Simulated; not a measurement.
# MoTe₂: a failed or faulty run and its cure

System: MoTe₂ (6 atoms in the cell).
Method of run 1: DFT LDA, scalar-relativistic, plane waves, PAW, no spin polarisation.

The structure derives from a Materials Project entry. The run did not end well. Text and figures count atoms from 1; the logs count them from 0 in places.

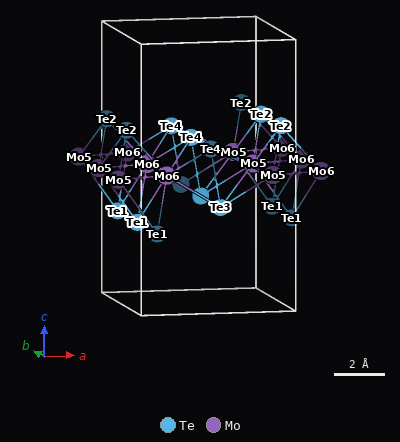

The structure as given in the input (ball-and-stick view of the 1 × 2 repeat of the cell, with the vacuum cut short, seen slightly off an axis; neighbours outside the cell are drawn fainter; atoms are numbered from 1 in the order of the input). An atom can appear more than once, as a periodic image.

Input, run 1:
```yaml
crystal:
  lattice:
    - [6.3616090156, 0.0, 0.0]
    - [0.0, 3.48040306, 0.0]
    - [-0.0857412231, 0.0, 36.1758904685]
  atoms:
    - { symbol: Te, position: [0.0672631404, 0.7131214453, 0.4427030679] }
    - { symbol: Te, position: [0.9311956564, 0.2025354474, 0.553162682] }
    - { symbol: Te, position: [0.5418613209, 0.2175094254, 0.463362056] }
    - { symbol: Te, position: [0.4247455952, 0.794710423, 0.5349953608] }
    - { symbol: Mo, position: [0.8279571225, 0.8072772299, 0.503523538] }
    - { symbol: Mo, position: [0.1894060354, 0.186661089, 0.5012968243] }
basis:
  ecutwfc: 420
kpoints:
  mp_grid: { grid: [4, 6, 1] }
hamiltonian:
  xc: lda
scf:
  occupations: { method: gaussian, width: 0.1 }
output:
  forces: true
  stress: true
  eigenvalues: true
relax:
  adjacent_minimum: "off"
  f_tol: 0.005
  max_steps: 1
  cell: { stress_tol: 0.05 }
```

Launched with:
```bash
dft run input.yaml --threads 1 --pin off --max-ram 2560MiB --backend cpu --events-out ev --progress --plain --runs-dir out
```

Hardware: 1 thread of Intel Xeon @ 2.70GHz, 189 GiB of memory available, shared host.

Output, shortened to warnings, some set-up lines, iterations and results (run 1):
```
Error: variable-cell relaxation did not converge after 1 steps: max|allowed force component| = 4.76e0 eV/Å (threshold 5.0e-3), largest principal stress residual = 2.27e0 GPa on the free part of the cell (threshold 5.0e-2). Raise `relax.max_steps` over both its present limit and 1, loosen the thresholds, or start from a cell closer to the target (`relax.cell.p_target` or …
Basis set: ecut = 420 eV, 15635 PW (Γ)
Symmetry: 1 space group operations
k-points: 14 of 24 (time reversal used)
Initial density: superposition of atomic densities (neutral atoms: chi_scale 0, normalization atom), corrected by the library's trained network
[...]
SCF iter   1: F=—  HF=-36993.550344 eV  |F-HF|=—  |Δ(HF+E_count)|=         —  Δρ=3.96e-3  dr2=1.30e-1  ethr=1.77e-3  ⟨swp⟩=11.4  Hψ=3771  notcnv=0
SCF iter   2: F=—  HF=-36993.551710 eV  |F-HF|=—  |Δ(HF+E_count)|=   1.37e-3  Δρ=2.78e-3  dr2=1.90e-1  ethr=1.41e-4  ⟨swp⟩=3.0  Hψ=1946  notcnv=0  defer=34
SCF iter   3: F=—  HF=-36993.535702 eV  |F-HF|=—  |Δ(HF+E_count)|=   1.60e-2  Δρ=1.38e-3  dr2=6.32e-2  ethr=1.41e-4  ⟨swp⟩=2.0  Hψ=1047  notcnv=0  defer=34
SCF iter   4: F=—  HF=-36993.529632 eV  |F-HF|=—  |Δ(HF+E_count)|=   6.07e-3  Δρ=3.73e-4  dr2=4.73e-3  ethr=6.87e-5  ⟨swp⟩=1.6  Hψ=775  notcnv=0  defer=34
SCF iter   5: F=—  HF=-36993.529278 eV  |F-HF|=—  |Δ(HF+E_count)|=   3.54e-4  Δρ=8.94e-5  dr2=1.18e-4  ethr=5.14e-6  ⟨swp⟩=2.0  Hψ=932  notcnv=0  defer=34
[... 5 lines ...]
SCF iter  11: F=—  HF=-36993.529467 eV  |F-HF|=—  |Δ(HF+E_count)|=   1.77e-9  Δρ=1.29e-7  dr2=1.79e-10  ethr=1.92e-12  ⟨swp⟩=2.9  Hψ=1327  notcnv=0  defer=28
SCF iter  12: F=—  HF=-36993.529467 eV  |F-HF|=—  |Δ(HF+E_count)|=  3.20e-10  Δρ=5.02e-8  dr2=7.07e-11  ethr=1.00e-12  ⟨swp⟩=19.5  Hψ=3717  notcnv=0
SCF iter  13: F=-36993.529467 eV  HF=-36993.529467 eV  |F-HF|=6.55e-11  |Δ(HF+E_count)|=  4.37e-11  Δρ=2.43e-8  dr2=7.36e-12  ethr=1.00e-12  ⟨swp⟩=5.0  Hψ=2380  notcnv=0
SCF 1 converged in 13 iterations: F = -36993.529467 eV  dr2 = 7.36e-12
relax step   1: F+E_penalty+E_count = -36993.52946664 eV  Δ(F+E_penalty+E_count) = +0.000e0 eV  max|allowed force component| = 4.763e0 eV/Å  Δτ_max = 0.0000 Å  P = +1.410 GPa …
Step failed. What follows is not a result of the run: it is the report of the last solve that finished, which converged after 13 SCF iterations.
Free energy (F): -36993.529467 eV
Harris-Foulkes:  -36993.529467 eV  (|F-HF|=6.55e-11)
Internal energy: -36993.520720 eV  (E = F + TS)
E sigma→0 (E₀):  -36993.525093 eV
Entropy (-TS):   -0.008746 eV (-1.458 meV/atom)
Fermi energy:    -1.462055 eV
--- Per-component energies (eV) ---
  E_band       = -2450.290469
  E_kinetic    = 1626.173158
  E_local      = -159943.745472  (includes V_loc(G=0)·N_el)
  E_nonlocal   = -918.210228
  E_hartree    = 79748.963509
  E_xc         = -864.879937
  E_vxc        = -882.835881  (∫ρ·V_xc dr)
  E_paw        = -24222.497514  (= ΣΔE_a)
  E_vpaw       = -1829.597912  (= ΣTr[D̂ρ^β])
  E_aug_tail   = -0.000744  (compensation charges beyond the density's cutoff)
  E_ewald      = 67577.016230
  E_core_change = 3.660277  (= ΣΔE_core)
  E_smearing   = -0.008746  (= −TS)
  E_closure    = 0.000000  (closes the sum)
  Σ components = -36993.529467   (vs F -36993.529467, Δ=0.00e0)
--- Forces (eV/Å), atoms counted from 1 ---
  atom   1  Te     0.35079486     0.09763542     1.26770629
  atom   2  Te    -0.30862150     3.09491392     4.71675611
  atom   3  Te     1.67699239     0.56104506    -0.99256153
  atom   4  Te     2.65968618    -3.23376178     3.23040372
  atom   5  Mo    -2.36924124    -4.08735609    -3.45975944
  atom   6  Mo    -2.00960810     3.56750752    -4.76287889
  max |Σ_I F_I| component: 3.34e-4 eV/Å
--- Stress (GPa, compression-positive) ---
        1.572900      -0.283736      -0.114518
       -0.283736       0.421248       0.111734
       -0.114518       0.111734       2.236842
  P = ⅓ Tr σ = 1.4103 GPa (14.103 kbar)
End of that report.
Error: variable-cell relaxation did not converge after 1 steps: max|allowed force component| = 4.76e0 eV/Å (threshold 5.0e-3), largest principal stress residual = 2.27e0 GPa on the free part of the cell (threshold 5.0e-2). Raise `relax.max_steps` over both its present limit and 1, loosen the …
```

Question: What went wrong, and how is the input to be mended?

Answer: The run did not converge: “variable-cell relaxation did not converge after 1 steps: max|allowed force component| = 4.76e0 eV/Å (threshold 5.0e-3), largest principal stress residual = 2.27e0 GPa on the free part of the cell (threshold 5.0e-2). Raise `relax.max_steps` over both its present limit and 1, loosen the thresholds, or start from a cell closer to the target (`relax.cell.p_target` or `relax.cell.sigma_target`) …” Its last values aren't those of a finished run.

A run of the same system that converges differs from this input as follows (lines with − go, lines with + come):
```diff
-  max_steps: 1
+  max_steps: 100
```

Output, shortened to warnings, some set-up lines, iterations and results (run 2):
```
Basis set: ecut = 420 eV, 15635 PW (Γ)
Symmetry: 1 space group operations
k-points: 14 of 24 (time reversal used)
Initial density: superposition of atomic densities (neutral atoms: chi_scale 0, normalization atom), corrected by the library's trained network
[...]
SCF iter   1: F=—  HF=-36993.550344 eV  |F-HF|=—  |Δ(HF+E_count)|=         —  Δρ=3.96e-3  dr2=1.30e-1  ethr=1.77e-3  ⟨swp⟩=11.4  Hψ=3771  notcnv=0
SCF iter   2: F=—  HF=-36993.551710 eV  |F-HF|=—  |Δ(HF+E_count)|=   1.37e-3  Δρ=2.78e-3  dr2=1.90e-1  ethr=1.41e-4  ⟨swp⟩=3.0  Hψ=1946  notcnv=0  defer=34
SCF iter   3: F=—  HF=-36993.535702 eV  |F-HF|=—  |Δ(HF+E_count)|=   1.60e-2  Δρ=1.38e-3  dr2=6.32e-2  ethr=1.41e-4  ⟨swp⟩=2.0  Hψ=1047  notcnv=0  defer=34
SCF iter   4: F=—  HF=-36993.529632 eV  |F-HF|=—  |Δ(HF+E_count)|=   6.07e-3  Δρ=3.73e-4  dr2=4.73e-3  ethr=6.87e-5  ⟨swp⟩=1.6  Hψ=775  notcnv=0  defer=34
SCF iter   5: F=—  HF=-36993.529278 eV  |F-HF|=—  |Δ(HF+E_count)|=   3.54e-4  Δρ=8.94e-5  dr2=1.18e-4  ethr=5.14e-6  ⟨swp⟩=2.0  Hψ=932  notcnv=0  defer=34
[... 66 lines ...]
SCF iter   4: F=—  HF=-36995.855447 eV  |F-HF|=—  |Δ(HF+E_count)|=   8.48e-6  Δρ=9.63e-7  dr2=1.83e-8  ethr=3.18e-10  ⟨swp⟩=2.0  Hψ=922  notcnv=0
SCF iter   5: F=—  HF=-36995.855449 eV  |F-HF|=—  |Δ(HF+E_count)|=   2.48e-6  Δρ=2.33e-7  dr2=2.67e-10  ethr=1.99e-11  ⟨swp⟩=3.0  Hψ=1635  notcnv=0
SCF iter   6: F=-36995.855450 eV  HF=-36995.855450 eV  |F-HF|=3.41e-8  |Δ(HF+E_count)|=   5.72e-7  Δρ=6.33e-8  dr2=5.33e-11  ethr=1.00e-12  ⟨swp⟩=13.5  Hψ=3599  notcnv=0
SCF 9 converged in 6 iterations: F = -36995.855450 eV  dr2 = 5.33e-11
relax step   9: F+E_penalty+E_count = -36995.85544971 eV  Δ(F+E_penalty+E_count) = +1.467e-3 eV  max|allowed force component| = 1.571e-3 eV/Å  Δτ_max = 0.0000 Å  P = +0.000 …
basis re-selected at this cell: Δ(F+E_penalty+E_count) = +1.467e-3 eV, ΔP = -0.001 GPa vs the last step (what re-selecting the basis moved, of the pressure what is left beyond the Pulay correction that the steps carried, after the strain that the cell walked since its last selection, with what the …
SCF converged after 6 iterations
Free energy (F): -36995.855450 eV
Harris-Foulkes:  -36995.855450 eV  (|F-HF|=3.41e-8)
Internal energy: -36995.846238 eV  (E = F + TS)
E sigma→0 (E₀):  -36995.850844 eV
Entropy (-TS):   -0.009212 eV (-1.535 meV/atom)
Fermi energy:    -1.452802 eV
--- Per-component energies (eV) ---
  E_band       = -2434.363729
  E_kinetic    = 1618.039590
  E_local      = -165573.034848  (includes V_loc(G=0)·N_el)
  E_nonlocal   = -920.914585
  E_hartree    = 82574.994289
  E_xc         = -863.109531
  E_vxc        = -880.550245  (∫ρ·V_xc dr)
  E_paw        = -24221.042485  (= ΣΔE_a)
  E_vpaw       = -1827.890460  (= ΣTr[D̂ρ^β])
  E_aug_tail   = -0.000766  (compensation charges beyond the density's cutoff)
  E_ewald      = 70385.561819
  E_core_change = 3.660277  (= ΣΔE_core)
  E_smearing   = -0.009212  (= −TS)
  E_closure    = -0.000000  (closes the sum)
  Σ components = -36995.855450   (vs F -36995.855450, Δ=0.00e0)
--- Forces (eV/Å), atoms counted from 1 ---
  atom   1  Te    -0.00155237     0.00014132     0.00002641
  atom   2  Te     0.00157063    -0.00014098    -0.00024601
  atom   3  Te     0.00043050     0.00013896    -0.00141186
  atom   4  Te    -0.00038341    -0.00020771     0.00111051
  atom   5  Mo     0.00036773    -0.00008056    -0.00100879
  atom   6  Mo    -0.00043748     0.00014458     0.00121383
  max |Σ_I F_I| component: 3.16e-4 eV/Å
--- Stress (GPa, compression-positive) ---
       -0.000156       0.000005       0.001090
        0.000005       0.000329      -0.000234
        0.001090      -0.000234       0.000190
  P = ⅓ Tr σ = 0.0001 GPa (0.001 kbar)
--- Relaxed structure (8 steps of the walk, 8 accepted, 1 SCFs on fresh bases) ---
[...]
```

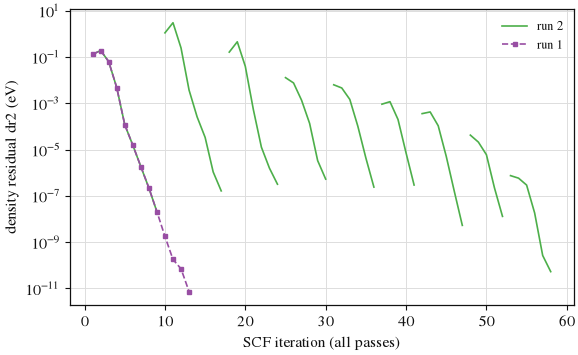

Convergence of the two runs: density residual dr2 against the SCF iteration. A break in a curve parts two SCF passes. Run 2 takes 58 iterations in all, and run 1 stops after 13.

The two runs side by side:

| quantity | run 1 | run 2 |
| --- | --- | --- |
| outcome | not converged | converged |
| free energy per atom (eV) | – | −6165.9759 |
| gap on the mesh (eV) | – | 0.00 |
| pressure (GPa) | – | 0.00 |
| volume per atom (Å³) | – | 127.94 |
| largest force (eV/Å) | – | 0.002 |
| SCF iterations | – | 58 |
| irreducible k-points | – | 14 |
| wall time (shared host) | 83 s | 9.4 min |
